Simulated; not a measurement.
# Ni3Sn: relaxation and properties, part 2 of 3

The task, for Ni3Sn: relax cell and atoms.

DFT PBE, scalar-relativistic, plane waves, PAW. Earlier steps stand in the parts before.

### 3 A loose first relaxation

Contents of input.yaml:

```yaml
crystal:
  lattice:
    - [5.275, 0.0, 0.0]
    - [-2.6375, 4.568284005, 0.0]
    - [0.0, 0.0, 4.234]
  atoms:
    - { symbol: Ni, position: [0.833, 0.666, 0.25] }
    - { symbol: Ni, position: [0.167, 0.833, 0.75] }
    - { symbol: Ni, position: [0.334, 0.167, 0.25] }
    - { symbol: Ni, position: [0.167, 0.334, 0.75] }
    - { symbol: Ni, position: [0.833, 0.167, 0.25] }
    - { symbol: Ni, position: [0.666, 0.833, 0.75] }
    - { symbol: Sn, position: [0.3333333333, 0.6666666667, 0.25] }
    - { symbol: Sn, position: [0.6666666667, 0.3333333333, 0.75] }
basis:
  ecutwfc: 420
kpoints:
  mp_grid: { grid: [6, 6, 6] }
hamiltonian:
  xc: pbe
scf:
  occupations: { method: gaussian, width: 0.1 }
output:
  forces: true
  stress: true
  eigenvalues: true
relax:
  adjacent_minimum: "off"
  f_tol: 0.05
  max_steps: 80
  cell: { stress_tol: 0.5 }
```

On the command line:

```
> dft run input.yaml --threads 2 --pin off --max-ram 5120MiB --backend cpu --events-out ev --progress --plain --runs-dir out
```

Standard output:

```text
Warning: RAYON_NUM_THREADS=2 ignored (pool sized by the plan → 2); use --threads N
Engine: dft, x86_64-unknown-linux-gnu
Pseudopotentials: kind: paw
Pseudopotential: Ni, paw, valence charge 18, recommended cutoff 420 eV (normal), Ni.paw
Pseudopotential: Sn, paw, valence charge 14, recommended cutoff 420 eV (normal), Sn.paw
Functional definition: PBE
  parameter kappa = 0.804
  parameter beta = 0.06672455060314922
  exchange = pbe_x(kappa = kappa, mu = beta*pi^2/3)
  correlation = pbe_c(beta = beta)
Crystal: 8 atoms, lattice volume = 102.030 Å³
Basis set: ecut = 420 eV, 2013 PW (Γ), exchange–correlation on 72×72×60 points (8 copies of the dense FFT grid, shifted against one another)
Bands: 82, of which v1, the nominal top of the filled ones, is band 68 counted from 1 (67 counted from 0)
Symmetry: 24 space group operations
Space group: P63/mmc (ITA 194), of the structure as read, at distance tolerance 4.7e-5 Å
k-points: 28 of 216
Non-local potential: Ni, projectors of the file, l = 0: 3, l = 1: 2, l = 2: 3, l = 3: 1
Non-local potential: Sn, projectors of the file, l = 0: 2, l = 1: 2, l = 2: 2, l = 3: 2
PAW form: soft (Blöchl's): semilocal exchange-correlation on the pseudo side does not see the compensation charge
PAW one-centre angular grid: Ni, 590 points (default); XC on 64 Gauss nodes
PAW one-centre angular grid: Sn, 590 points (default); XC on 64 Gauss nodes
Initial density: superposition of atomic densities (neutral atoms: chi_scale 0, normalization atom), corrected by the library's trained network
Initial wavefunctions: pseudopotential atomic-orbital guess
Functional: x = pbe(κ = 0.804, μ = 0.2195149727645171), c = pbe(β = 0.06672455060314922)
SCF iter   1: F=—  HF=-47087.984182 eV  |F-HF|=—  |Δ(HF+E_count)|=         —  Δρ=2.86e-3  dr2=3.03e-3  ethr=1.77e-3  ⟨swp⟩=5.6  Hψ=8299  notcnv=0  defer=41
preconditioner: auto → Kerker (q_TF=auto, 2.862 Å⁻¹)  [metal: Δε(μ)=0.028 eV  Ē_g=11.892 eV  σ=0.100 eV  W_gap=0.15  n_scr=44 (ndim 8)  ℏωp=34.5 eV  f_vac=0.000  D(μ)=3.62/eV (n_scr^D=26)]
SCF iter   2: F=—  HF=-47087.983617 eV  |F-HF|=—  |Δ(HF+E_count)|=   5.66e-4  Δρ=1.59e-3  dr2=1.33e-3  ethr=2.23e-6  ⟨swp⟩=2.0  Hψ=4340  notcnv=0  defer=53
SCF iter   3: F=—  HF=-47087.983888 eV  |F-HF|=—  |Δ(HF+E_count)|=   2.71e-4  Δρ=3.61e-4  dr2=1.69e-4  ethr=9.79e-7  ⟨swp⟩=2.0  Hψ=2845  notcnv=0  defer=53
SCF iter   4: F=—  HF=-47087.983864 eV  |F-HF|=—  |Δ(HF+E_count)|=   2.38e-5  Δρ=1.29e-4  dr2=2.37e-5  ethr=1.25e-7  ⟨swp⟩=2.0  Hψ=2959  notcnv=0  defer=53
SCF iter   5: F=—  HF=-47087.983821 eV  |F-HF|=—  |Δ(HF+E_count)|=   4.31e-5  Δρ=7.80e-5  dr2=6.61e-6  ethr=1.74e-8  ⟨swp⟩=2.0  Hψ=3159  notcnv=0  defer=53
SCF iter   6: F=—  HF=-47087.983820 eV  |F-HF|=—  |Δ(HF+E_count)|=   8.70e-7  Δρ=1.79e-5  dr2=2.10e-7  ethr=4.86e-9  ⟨swp⟩=2.0  Hψ=2916  notcnv=0  defer=53
SCF iter   7: F=-47087.983820 eV  HF=-47087.983820 eV  |F-HF|=2.55e-8  |Δ(HF+E_count)|=   4.94e-8  Δρ=6.44e-6  dr2=3.00e-8  ethr=7.35e-11  ⟨swp⟩=9.1  Hψ=10862  notcnv=0
SCF 1 converged in 7 iterations: F = -47087.983820 eV  dr2 = 3.00e-8
relax step   1: F+E_penalty+E_count = -47087.98381996 eV  Δ(F+E_penalty+E_count) = +0.000e0 eV  max|allowed force component| = 7.655e-1 eV/Å  Δτ_max = 0.0000 Å  P = +3.825 GPa  Ω = 102.030 Å³  (7 SCF iters, dr2 threshold 1.00e-7 eV, accepted)
Crystal: 8 atoms, lattice volume = 103.936 Å³
Basis set: ecut = 420 eV, 2025 PW (Γ), exchange–correlation on 72×72×60 points (8 copies of the dense FFT grid, shifted against one another)
Initial density: handed on by an earlier stage of this run
Initial wavefunctions: those handed on with the density
iter 1 solved again at ethr=5.71e-5 eV; its pass at ethr=3.10e-3 eV (dr2=7.77e-2 eV) is discarded
SCF iter   1: F=—  HF=-47088.137394 eV  |F-HF|=—  |Δ(HF+E_count)|=         —  Δρ=5.68e-3  dr2=7.70e-2  ethr=5.71e-5  ⟨swp⟩=2.1  Hψ=10186  notcnv=0
preconditioner: auto → Kerker (q_TF=auto, 2.853 Å⁻¹)  [metal: Δε(μ)=0.007 eV  Ē_g=11.765 eV  σ=0.100 eV  W_gap=0.04  n_scr=44 (ndim 8)  ℏωp=34.2 eV  f_vac=0.000  D(μ)=3.28/eV (n_scr^D=26)]
SCF iter   2: F=—  HF=-47088.124227 eV  |F-HF|=—  |Δ(HF+E_count)|=   1.32e-2  Δρ=3.47e-3  dr2=3.58e-2  ethr=5.66e-5  ⟨swp⟩=1.0  Hψ=2296  notcnv=0
SCF iter   3: F=—  HF=-47088.113753 eV  |F-HF|=—  |Δ(HF+E_count)|=   1.05e-2  Δρ=8.13e-4  dr2=5.14e-4  ethr=2.64e-5  ⟨swp⟩=2.0  Hψ=3596  notcnv=0
SCF iter   4: F=—  HF=-47088.113635 eV  |F-HF|=—  |Δ(HF+E_count)|=   1.17e-4  Δρ=3.71e-4  dr2=1.01e-4  ethr=3.78e-7  ⟨swp⟩=2.4  Hψ=4032  notcnv=0
SCF iter   5: F=—  HF=-47088.113611 eV  |F-HF|=—  |Δ(HF+E_count)|=   2.46e-5  Δρ=1.21e-4  dr2=1.41e-5  ethr=7.39e-8  ⟨swp⟩=2.0  Hψ=3226  notcnv=0
SCF iter   6: F=—  HF=-47088.113610 eV  |F-HF|=—  |Δ(HF+E_count)|=   8.46e-7  Δρ=3.20e-5  dr2=9.23e-7  ethr=1.04e-8  ⟨swp⟩=2.4  Hψ=3508  notcnv=0
SCF iter   7: F=-47088.113610 eV  HF=-47088.113610 eV  |F-HF|=9.57e-8  |Δ(HF+E_count)|=   2.17e-7  Δρ=1.04e-5  dr2=1.26e-7  ethr=5.88e-10  ⟨swp⟩=6.2  Hψ=10063  notcnv=0
SCF 2 converged in 7 iterations: F = -47088.113610 eV  dr2 = 1.26e-7
relax step   2: F+E_penalty+E_count = -47088.11360970 eV  Δ(F+E_penalty+E_count) = -1.298e-1 eV  max|allowed force component| = 3.985e-1 eV/Å  Δτ_max = 0.0310 Å  P = +0.142 GPa  Ω = 103.936 Å³  energy of the carried Pulay correction = -1.312e-3 eV  (7 SCF iters, dr2 threshold 8.00e-7 eV, accepted)
Crystal: 8 atoms, lattice volume = 103.593 Å³
iter 1 solved again at ethr=1.02e-4 eV; its pass at ethr=3.10e-3 eV (dr2=1.38e-1 eV) is discarded
SCF iter   1: F=—  HF=-47088.198069 eV  |F-HF|=—  |Δ(HF+E_count)|=         —  Δρ=7.16e-3  dr2=1.34e-1  ethr=1.02e-4  ⟨swp⟩=2.0  Hψ=8549  notcnv=0
preconditioner: auto → Kerker (q_TF=auto, 2.855 Å⁻¹)  [metal: Δε(μ)=0.035 eV  Ē_g=11.760 eV  σ=0.100 eV  W_gap=0.20  n_scr=44 (ndim 8)  ℏωp=34.2 eV  f_vac=0.000  D(μ)=2.64/eV (n_scr^D=20)]
SCF iter   2: F=—  HF=-47088.176845 eV  |F-HF|=—  |Δ(HF+E_count)|=   2.12e-2  Δρ=4.36e-3  dr2=6.33e-2  ethr=9.85e-5  ⟨swp⟩=1.0  Hψ=2296  notcnv=0
SCF iter   3: F=—  HF=-47088.159477 eV  |F-HF|=—  |Δ(HF+E_count)|=   1.74e-2  Δρ=1.03e-3  dr2=1.05e-3  ethr=4.66e-5  ⟨swp⟩=2.0  Hψ=3595  notcnv=0
SCF iter   4: F=—  HF=-47088.159250 eV  |F-HF|=—  |Δ(HF+E_count)|=   2.27e-4  Δρ=4.62e-4  dr2=1.43e-4  ethr=7.69e-7  ⟨swp⟩=2.4  Hψ=3918  notcnv=0
SCF iter   5: F=—  HF=-47088.159193 eV  |F-HF|=—  |Δ(HF+E_count)|=   5.70e-5  Δρ=1.44e-4  dr2=2.08e-5  ethr=1.05e-7  ⟨swp⟩=2.0  Hψ=3329  notcnv=0
SCF iter   6: F=—  HF=-47088.159192 eV  |F-HF|=—  |Δ(HF+E_count)|=   9.35e-7  Δρ=6.22e-5  dr2=1.98e-6  ethr=1.53e-8  ⟨swp⟩=2.0  Hψ=3046  notcnv=0
SCF iter   7: F=-47088.159191 eV  HF=-47088.159191 eV  |F-HF|=1.34e-7  |Δ(HF+E_count)|=   5.99e-7  Δρ=1.33e-5  dr2=2.06e-7  ethr=5.88e-10  ⟨swp⟩=6.4  Hψ=10226  notcnv=0
SCF 3 converged in 7 iterations: F = -47088.159191 eV  dr2 = 2.06e-7
relax step   3: F+E_penalty+E_count = -47088.15919122 eV  Δ(F+E_penalty+E_count) = -4.558e-2 eV  max|allowed force component| = 2.555e-2 eV/Å  Δτ_max = 0.0395 Å  P = +0.771 GPa  Ω = 103.593 Å³  energy of the carried Pulay correction = -1.078e-3 eV  (7 SCF iters, dr2 threshold 8.00e-7 eV, accepted)
Crystal: 8 atoms, lattice volume = 104.032 Å³
iter 1 solved again at ethr=5.32e-7 eV; its pass at ethr=3.10e-3 eV (dr2=7.23e-4 eV) is discarded
SCF iter   1: F=—  HF=-47088.160607 eV  |F-HF|=—  |Δ(HF+E_count)|=         —  Δρ=4.75e-4  dr2=7.39e-4  ethr=5.32e-7  ⟨swp⟩=2.0  Hψ=9143  notcnv=0
preconditioner: auto → Kerker (q_TF=auto, 2.853 Å⁻¹)  [metal: Δε(μ)=0.052 eV  Ē_g=11.729 eV  σ=0.100 eV  W_gap=0.27  n_scr=44 (ndim 8)  ℏωp=34.2 eV  f_vac=0.000  D(μ)=2.73/eV (n_scr^D=20)]
SCF iter   2: F=—  HF=-47088.160492 eV  |F-HF|=—  |Δ(HF+E_count)|=   1.15e-4  Δρ=3.17e-4  dr2=3.80e-4  ethr=5.32e-7  ⟨swp⟩=1.0  Hψ=2296  notcnv=0
SCF iter   3: F=—  HF=-47088.160391 eV  |F-HF|=—  |Δ(HF+E_count)|=   1.02e-4  Δρ=7.34e-5  dr2=6.21e-6  ethr=2.79e-7  ⟨swp⟩=2.0  Hψ=3167  notcnv=0
iter 4 did not close the SCF: its close was put off for the readings that it lacked (scf_convergence_deferred on its scf_iter line)
SCF iter   4: F=-47088.160389 eV  HF=-47088.160389 eV  |F-HF|=4.06e-7  |Δ(HF+E_count)|=   1.58e-6  Δρ=1.75e-5  dr2=4.97e-7  ethr=4.57e-9  ⟨swp⟩=2.2  Hψ=3314  notcnv=0
iter 5 did not close the SCF: its close was put off for the readings that it lacked (scf_convergence_deferred on its scf_iter line)
SCF iter   5: F=-47088.160389 eV  HF=-47088.160389 eV  |F-HF|=3.45e-8  |Δ(HF+E_count)|=   1.38e-7  Δρ=8.80e-6  dr2=5.74e-8  ethr=3.65e-10  ⟨swp⟩=2.5  Hψ=3600  notcnv=0
SCF iter   6: F=-47088.160389 eV  HF=-47088.160389 eV  |F-HF|=1.47e-8  |Δ(HF+E_count)|=   9.25e-9  Δρ=5.17e-6  dr2=1.56e-8  ethr=4.22e-11  ⟨swp⟩=2.1  Hψ=6947  notcnv=0
SCF 4 converged in 6 iterations: F = -47088.160389 eV  dr2 = 1.56e-8
relax step   4: F+E_penalty+E_count = -47088.16038885 eV  Δ(F+E_penalty+E_count) = -1.198e-3 eV  max|allowed force component| = 4.295e-3 eV/Å  Δτ_max = 0.0018 Å  P = +0.050 GPa  Ω = 104.032 Å³  energy of the carried Pulay correction = -1.377e-3 eV  (6 SCF iters, dr2 threshold 8.00e-7 eV, accepted)
Initial wavefunctions: pseudopotential atomic-orbital guess (no wavefunctions were taken with the density)
iter 1 solved again at ethr=4.83e-8 eV; its pass at ethr=3.10e-3 eV (dr2=6.57e-5 eV) is discarded
SCF iter   1: F=—  HF=-47088.160945 eV  |F-HF|=—  |Δ(HF+E_count)|=         —  Δρ=5.37e-4  dr2=6.34e-6  ethr=4.83e-8  ⟨swp⟩=3.7  Hψ=14875  notcnv=0
preconditioner: auto → Kerker (q_TF=auto, 2.853 Å⁻¹)  [metal: Δε(μ)=0.051 eV  Ē_g=11.727 eV  σ=0.100 eV  W_gap=0.27  n_scr=44 (ndim 8)  ℏωp=34.2 eV  f_vac=0.000  D(μ)=2.72/eV (n_scr^D=20)]
SCF iter   2: F=—  HF=-47088.161492 eV  |F-HF|=—  |Δ(HF+E_count)|=   5.47e-4  Δρ=2.74e-4  dr2=2.00e-6  ethr=4.67e-9  ⟨swp⟩=1.0  Hψ=2296  notcnv=0
SCF iter   3: F=—  HF=-47088.161684 eV  |F-HF|=—  |Δ(HF+E_count)|=   1.92e-4  Δρ=2.07e-5  dr2=5.12e-8  ethr=1.47e-9  ⟨swp⟩=1.0  Hψ=2296  notcnv=0
iter 4 did not close the SCF: its close was put off for the readings that it lacked (scf_convergence_deferred on its scf_iter line)
SCF iter   4: F=-47088.161685 eV  HF=-47088.161685 eV  |F-HF|=3.09e-9  |Δ(HF+E_count)|=   8.03e-7  Δρ=1.60e-6  dr2=8.89e-10  ethr=3.77e-11  ⟨swp⟩=2.2  Hψ=4055  notcnv=0
iter 5 did not close the SCF: its close was put off for the readings that it lacked (scf_convergence_deferred on its scf_iter line)
SCF iter   5: F=-47088.161685 eV  HF=-47088.161685 eV  |F-HF|=1.46e-11  |Δ(HF+E_count)|=   2.72e-9  Δρ=1.51e-6  dr2=1.48e-9  ethr=1.00e-12  ⟨swp⟩=2.0  Hψ=4208  notcnv=0
SCF iter   6: F=-47088.161685 eV  HF=-47088.161685 eV  |F-HF|=1.24e-10  |Δ(HF+E_count)|=   1.20e-9  Δρ=2.70e-7  dr2=6.72e-11  ethr=1.00e-12  ⟨swp⟩=2.0  Hψ=6117  notcnv=0
SCF 5 converged in 6 iterations: F = -47088.161685 eV  dr2 = 6.72e-11
relax step   5: F+E_penalty+E_count = -47088.16168455 eV  Δ(F+E_penalty+E_count) = -1.296e-3 eV  max|allowed force component| = 4.181e-3 eV/Å  Δτ_max = 0.0000 Å  P = +0.032 GPa  Ω = 104.032 Å³  stress off target by 9.29e-2 GPa  SCF on the basis re-selected at this cell (its energy is not comparable with the rows above)  (6 SCF iters)
basis re-selected at this cell: Δ(F+E_penalty+E_count) = -1.296e-3 eV, ΔP = -0.018 GPa vs the last step (what re-selecting the basis moved, of the pressure what is left beyond the Pulay correction that the steps carried, after the strain that the cell walked since its last selection, with what the two solves' SCF thresholds leave and, on support functions, any second-order correction that the steps lacked; it is no measure of the basis error at this ecutwfc). This SCF's stress stands 9.29e-2 GPa from its target on what of the cell is left free (relax.cell.stress_tol is 5.00e-1 GPa) and its largest allowed force component is 4.18e-3 eV/Å (relax.f_tol is 5.00e-2 eV/Å): within both
SCF converged after 6 iterations
Free energy (F): -47088.161685 eV
Harris-Foulkes:  -47088.161685 eV  (|F-HF|=1.24e-10)
Internal energy: -47088.148092 eV  (E = F + TS)
E sigma→0 (E₀):  -47088.154888 eV
Entropy (-TS):   -0.013592 eV (-1.699 meV/atom)
Fermi energy:    17.396684 eV
--- Per-component energies (eV) ---
  E_band       = -1744.488453
  E_kinetic    = 2084.387262
  E_local      = -23437.074369  (includes V_loc(G=0)·N_el)
  E_nonlocal   = 3777.446174
  E_hartree    = 10301.500419
  E_xc         = -1272.618486
  E_vxc        = -847.628393  (∫ρ·V_xc dr)
  E_paw        = -18086.132027  (= ΣΔE_a)
  E_vpaw       = -3924.624068  (= ΣTr[D̂ρ^β])
  E_aug_tail   = 0.002818  (compensation charges beyond the density's cutoff)
  E_ewald      = -20455.659884
  E_smearing   = -0.013592  (= −TS)
  E_closure    = 0.000000  (closes the sum)
  Σ components = -47088.161685   (vs F -47088.161685, Δ=0.00e0)
--- Forces (eV/Å), atoms counted from 1 ---
  atom   1  Ni     0.00000000     0.00418129     0.00000000
  atom   2  Ni    -0.00362111     0.00209065     0.00000000
  atom   3  Ni    -0.00362111    -0.00209065    -0.00000000
  atom   4  Ni     0.00000000    -0.00418129    -0.00000000
  atom   5  Ni     0.00362111    -0.00209065    -0.00000000
  atom   6  Ni     0.00362111     0.00209065     0.00000000
  atom   7  Sn     0.00000000    -0.00000000     0.00000000
  atom   8  Sn     0.00000000     0.00000000    -0.00000000
  max |Σ_I F_I| component: 2.21e-17 eV/Å
--- Stress (GPa, compression-positive) ---
        0.092947       0.000000       0.000000
       -0.000000       0.092947       0.000000
        0.000000       0.000000      -0.089239
  P = ⅓ Tr σ = 0.0322 GPa (0.322 kbar)
--- Band table (eV; the first three rows and the last of 28) ---
  k-point 0: bands = ["-85.4998", "-85.4883", "-85.4883", "-85.4862", "-85.4815", "-85.4815", "-45.9620", "-45.9412", "-45.9390", "-45.9390", "-45.9288", "-45.9288", "-45.9278", "-45.9278", "-45.9201", "-45.9132", "-45.8794", "-45.8782", "-45.8782", "-45.8611", "-45.8517", "-45.8517", "-45.8495", "-45.8495", "-3.9759", "-3.9662", "-3.9662", "-3.9641", "-3.9641", "-3.9564", "-3.9564", "-3.9359", "-3.9053", "-3.9053", "6.0681", "10.0033", "13.1553", "13.1553", "13.3373", "13.3373", "13.5096", "13.7789", "13.9628", "14.4832", "14.4832", "14.7888", "14.7888", "15.0553", "15.1186", "15.1678", "15.4170", "15.5961", "15.5961", "15.6558", "15.6558", "16.2847", "16.2847", "16.3828", "16.3828", "16.4567", "16.4567", "16.5904", "16.5904", "16.8512", "17.0630", "17.1854", "17.1915", "17.4848", "17.6298", "17.6298", "18.3440", "18.3440", "19.8553", "21.7930", "23.2628", "23.2628", "24.1509", "24.1509", "24.4552", "24.7148", "26.1233", "26.1233"]
  k-point 1: bands = ["-85.4989", "-85.4878", "-85.4878", "-85.4871", "-85.4820", "-85.4820", "-45.9579", "-45.9483", "-45.9483", "-45.9411", "-45.9340", "-45.9340", "-45.9188", "-45.9143", "-45.9143", "-45.9109", "-45.8817", "-45.8769", "-45.8769", "-45.8666", "-45.8517", "-45.8517", "-45.8498", "-45.8498", "-3.9778", "-3.9778", "-3.9702", "-3.9702", "-3.9685", "-3.9407", "-3.9407", "-3.9337", "-3.9057", "-3.9057", "6.2995", "9.8380", "13.0655", "13.2668", "13.2668", "13.4637", "13.5213", "13.5213", "13.9752", "14.5480", "14.5480", "14.7405", "14.7405", "14.9119", "15.0960", "15.5133", "15.5824", "15.5824", "15.6844", "15.6897", "15.6897", "16.2581", "16.2581", "16.2615", "16.2615", "16.5186", "16.5186", "16.5639", "16.5639", "16.6698", "17.0341", "17.0782", "17.1776", "17.4539", "17.4887", "17.4887", "18.2400", "18.2400", "20.6614", "21.0322", "22.4369", "22.4369", "23.0303", "23.0303", "23.4017", "26.2928", "27.1780", "27.1780"]
  k-point 2: bands = ["-85.4964", "-85.4896", "-85.4866", "-85.4866", "-85.4832", "-85.4832", "-45.9546", "-45.9546", "-45.9491", "-45.9445", "-45.9445", "-45.9412", "-45.9131", "-45.9048", "-45.8968", "-45.8968", "-45.8879", "-45.8812", "-45.8769", "-45.8769", "-45.8517", "-45.8517", "-45.8505", "-45.8505", "-3.9875", "-3.9875", "-3.9795", "-3.9795", "-3.9517", "-3.9314", "-3.9245", "-3.9245", "-3.9079", "-3.9079", "6.9739", "9.1362", "12.4644", "12.9333", "13.5657", "13.5657", "13.9403", "13.9403", "14.3660", "14.6421", "14.6421", "14.7124", "14.7124", "14.8947", "15.0786", "15.4040", "15.4040", "15.7060", "15.7060", "15.7887", "16.0767", "16.1765", "16.1765", "16.2670", "16.2670", "16.4779", "16.4779", "16.4854", "16.5860", "16.5860", "16.6590", "17.0960", "17.1561", "17.2169", "17.2169", "17.3493", "17.8657", "17.8657", "19.7354", "21.0644", "21.5314", "21.5314", "21.8267", "21.8267", "24.5142", "28.5999", "28.5999", "29.3249"]
  k-point 27: bands = ["-85.4911", "-85.4911", "-85.4868", "-85.4868", "-85.4849", "-85.4849", "-45.9502", "-45.9502", "-45.9464", "-45.9464", "-45.9305", "-45.9305", "-45.9052", "-45.9052", "-45.8888", "-45.8888", "-45.8844", "-45.8844", "-45.8806", "-45.8806", "-45.8725", "-45.8725", "-45.8555", "-45.8555", "-3.9656", "-3.9656", "-3.9510", "-3.9510", "-3.9455", "-3.9455", "-3.9274", "-3.9274", "-3.9266", "-3.9266", "9.0027", "9.0027", "11.2031", "11.2031", "12.2202", "12.2202", "14.1130", "14.1130", "14.4662", "14.4662", "14.7232", "14.7232", "14.9189", "14.9189", "15.1099", "15.1099", "15.4175", "15.4175", "15.7408", "15.7408", "15.7521", "15.7521", "16.2879", "16.2879", "16.3068", "16.3068", "16.5250", "16.5250", "16.5809", "16.5809", "16.7054", "16.7054", "17.0230", "17.0230", "17.0832", "17.0832", "19.8098", "19.8098", "21.4899", "21.4899", "21.9263", "21.9263", "26.5035", "26.5035", "27.0237", "27.0237", "27.6111", "27.6111"]
--- Relaxed structure (4 steps of the walk, 4 accepted, 1 SCFs on fresh bases) ---
  F+E_penalty+E_count = -47088.16168455 eV   max|allowed force component| = 4.181e-3 eV/Å   (the final SCF, on the basis selected at the relaxed cell)
  cell:  # Å, volume = 104.0323 Å³
    - [5.31473403307338, 0.0, 0.0]
    - [-2.65736701653669, 4.602694686999272, 0.0]
    - [0.0, 0.0, 4.252796151018934]
  atoms:
    - { symbol: Ni, position: [0.8405137324368386, 0.6810274648736775, 0.24999999999999997] }
    - { symbol: Ni, position: [0.1594862675631612, 0.8405137324368387, 0.7499999999999999] }
    - { symbol: Ni, position: [0.31897253512632234, 0.15948626756316117, 0.24999999999999997] }
    - { symbol: Ni, position: [0.15948626756316117, 0.31897253512632234, 0.7499999999999999] }
    - { symbol: Ni, position: [0.8405137324368387, 0.15948626756316117, 0.24999999999999997] }
    - { symbol: Ni, position: [0.6810274648736776, 0.8405137324368387, 0.7499999999999999] }
    - { symbol: Sn, position: [0.33333333333333326, 0.6666666666666666, 0.24999999999999997] }
    - { symbol: Sn, position: [0.6666666666666667, 0.33333333333333326, 0.7499999999999999] }
```

Wall time 61 s (2 threads of AMD EPYC (Zen 3), shared host); peak memory 0.58 GiB.

The steps of the relaxation:

| step | E - E(step 1) (eV/cell) | largest force component (eV/Å) | pressure (GPa) | volume (Å³) |
| --- | --- | --- | --- | --- |
| 1 | 0.0000 | 0.7655 | 3.82 | 102.03 |
| 2 | -0.1298 | 0.3985 | 0.14 | 103.94 |
| 3 | -0.1754 | 0.0256 | 0.77 | 103.59 |
| 4 | -0.1766 | 0.0043 | 0.05 | 104.03 |
| 5 | -0.1779 | 0.0042 | 0.03 | 104.03 |

Step 1 is the start. Step 5 repeats the geometry before it on a plane-wave basis chosen anew for that cell, so its energy need not be comparable with the rows above.

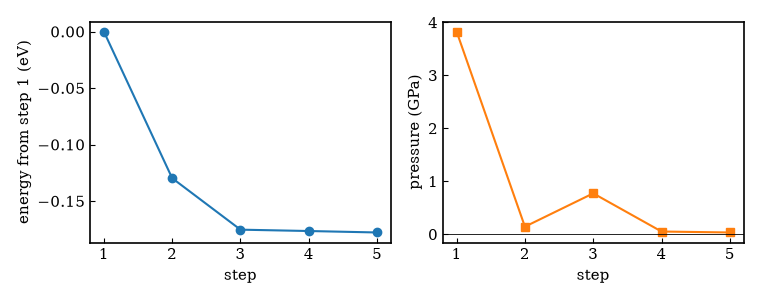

Energy and pressure along the relaxation.

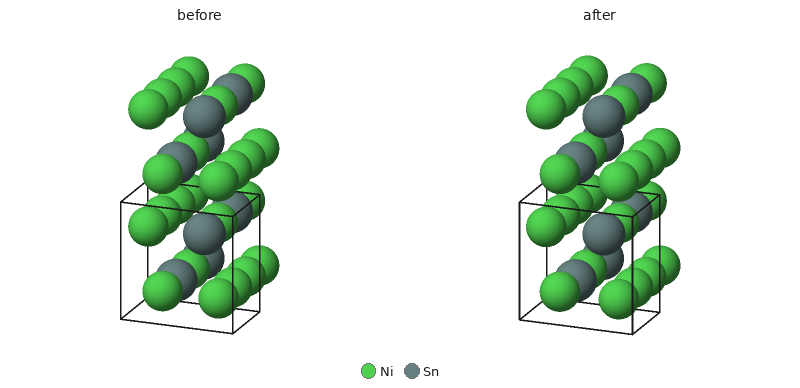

Before and after, at one scale.

|  | before | after | change |
| --- | --- | --- | --- |
| a (Å) | 5.275 | 5.315 | +0.8 % |
| b (Å) | 5.275 | 5.315 | +0.8 % |
| c (Å) | 4.234 | 4.253 | +0.4 % |
| volume (Å³/atom) | 12.75 | 13.00 | +2.0 % |
| shortest distance (Å) | 2.606 | 2.543 | -2.4 % |
| space group (0.01 Å) | P6_3/mmc | P6_3/mmc | same |

The run keeps the 24 symmetry operations of the start, so it could not have lowered the symmetry.

[end of part 2 of 3]
